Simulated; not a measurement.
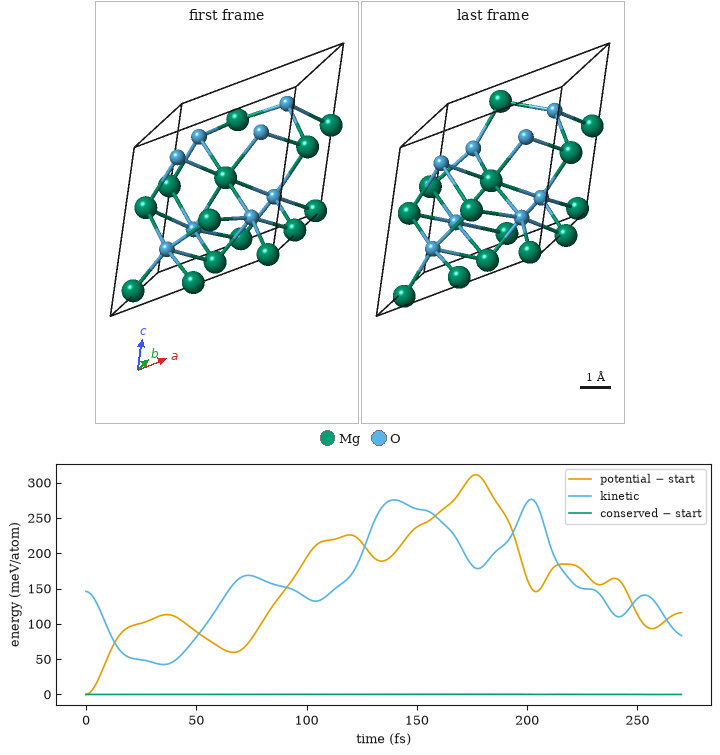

First-principles dynamics of MgO with an interstitial Mg (17 atoms in the cell), 270 fs long. The picture is a ball-and-stick view of the reduced simulation cell, seen slightly off an axis. Bonds to atoms that aren't drawn are left out. Lengths and directions refer to the drawn axes.

Method: DFT PBE, scalar-relativistic, plane waves, PAW. Set-up: plane-wave cutoff 420 eV; k-point mesh 2 × 2 × 2; Fermi-Dirac smearing 0.05 eV; low-accuracy preset; Nosé-Hoover thermostat (NVT); set temperature 1200 K; time step 1 fs; thermostat time 50.0 fs.

Q: Check the integration.

A: The conserved quantity stays between −0.038 and 0.34 meV per atom of its start. A straight-line fit has a slope that amounts to −0.017 meV per atom over 270 fs (under 0.1 % of the mean kinetic energy), its mean offset in the second half is 0.1 %, and the ripple about the line is 0.1 % of the kinetic energy's fluctuation. With a drift under 2 % and a ripple under 7 %, the integration is accurate. Over the second half the temperature averages 1583 K (spread ±483 K). That is still far from the set 1200 K: the thermostat hasn't settled it within this run. The potential energy still changes at the end, so equilibrium isn't shown. The potential energy in the second half lies on average 196 meV per atom above the first frame.

Limits of the set-up: the k-point mesh may be coarse for a cell with partly filled bands; the program's low-accuracy preset was used; the periodic images lie only 5.9 Å apart, so the values are limited by the cell's size.

Cost: 11 min on 1 thread of Intel(R) Xeon(R) Platinum 8488C (Sapphire Rapids), on a shared host, peak memory 0.54 GiB.

PAW datasets: the set soft_1.
